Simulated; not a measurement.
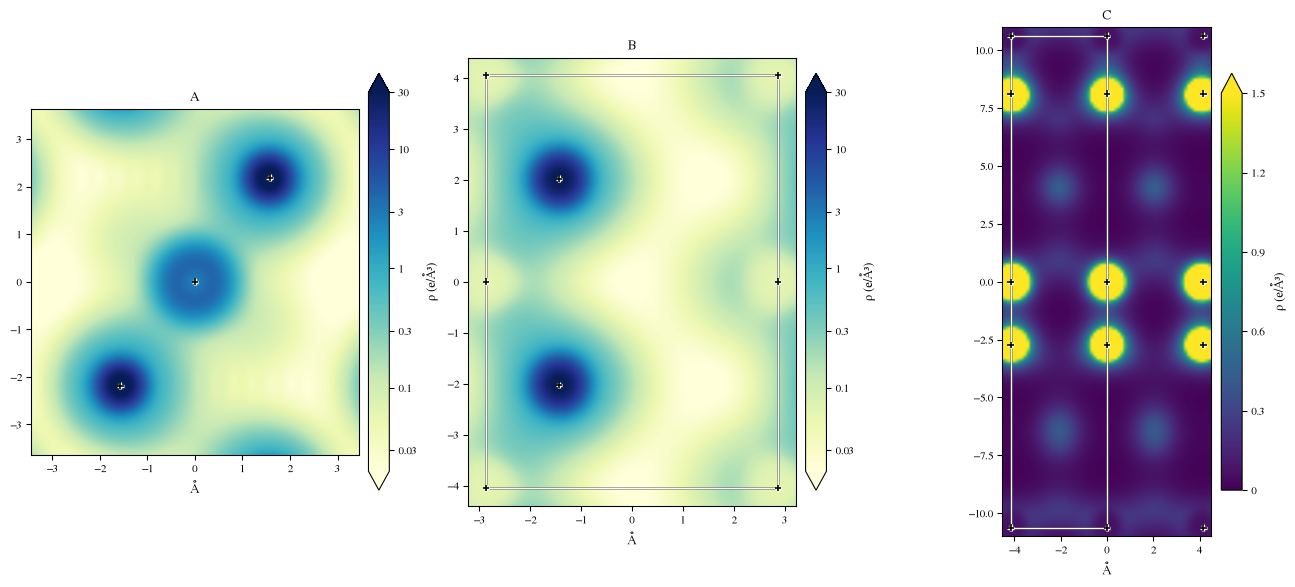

The valence charge density (pseudo) of 3 systems, each on a plane through atoms (crosses mark nuclei in the plane).

Level of theory: DFT, PBE, plane waves, PAW.

System 1: AlInAs2, the (100) plane of the conventional cell. Space group R3m; started from the ordered alloy on zincblende lattice prototype, which need not be the ambient phase; changed on purpose from its base cell (uniaxial z strain +4.1%).

```
Al In As
1.0
     4.16457    0.00000    0.00000
    -2.08229    3.60662    0.00000
     0.00000    0.00000   21.25852
Al In As
3 3 6
Direct
  0.66667 0.33333 0.33261
  0.33333 0.66667 0.66595
  0.00000 0.00000 0.99928
  0.33333 0.66667 0.16531
  0.00000 0.00000 0.49864
  0.66667 0.33333 0.83198
  0.33333 0.66667 0.03747
  0.00000 0.00000 0.37081
  0.66667 0.33333 0.70414
  0.66667 0.33333 0.21460
  0.33333 0.66667 0.54794
  0.00000 0.00000 0.88127
```

System 2: ZrSe2, the (110) plane of the conventional cell. Space group P-3m1; started from the measured structure prototype, which need not be the ambient phase.

System 3: AlAs, the (101) plane of the conventional cell. Space group F-43m; started from the measured structure prototype, which need not be the ambient phase.

```cif
data_structure
_symmetry_space_group_name_H-M 'P 1'
_symmetry_Int_Tables_number 1
_cell_length_a 5.7276
_cell_length_b 5.7276
_cell_length_c 5.7276
_cell_angle_alpha 90.000
_cell_angle_beta 90.000
_cell_angle_gamma 90.000
_cell_volume 187.90
loop_
_atom_site_label
_atom_site_type_symbol
_atom_site_fract_x
_atom_site_fract_y
_atom_site_fract_z
_atom_site_occupancy
Al1 Al 0.50000 0.50000 0.00000 1
Al2 Al 0.00000 0.50000 0.50000 1
Al3 Al 0.00000 0.00000 0.00000 1
Al4 Al 0.50000 0.00000 0.50000 1
As1 As 0.25000 0.75000 0.25000 1
As2 As 0.75000 0.75000 0.75000 1
As3 As 0.75000 0.25000 0.25000 1
As4 As 0.25000 0.25000 0.75000 1
```

**Match each panel to its system.**

Panel A is system 2, ZrSe2: the plane holds Zr and Se. Zr–Se (2.69 Å): the density is about 0.39 e/Å³ at the midpoint. Panel B is system 3, AlAs: the plane holds Al and As. Al–As (2.48 Å): the density is about 0.46 e/Å³ at the midpoint. Panel C is system 1, AlInAs2: the plane holds Al, In and As. Al–As (2.51 Å): ρ is about 0.44 e/Å³ halfway.

Wall times: PBE single point (2 runs, 3 to 4 atoms), 0.92 to 6.6 s each on 4 threads; PBE relaxation (2 atoms), 4.6 s on 2 threads. The processor wasn't recorded. Launch command of the longest: `dft run input.yaml --threads 4 --pin off --max-ram 3686MiB --backend cpu --events-out ev --progress --plain --runs-dir out`. Each time covers all that its run computed. The program was a development build.
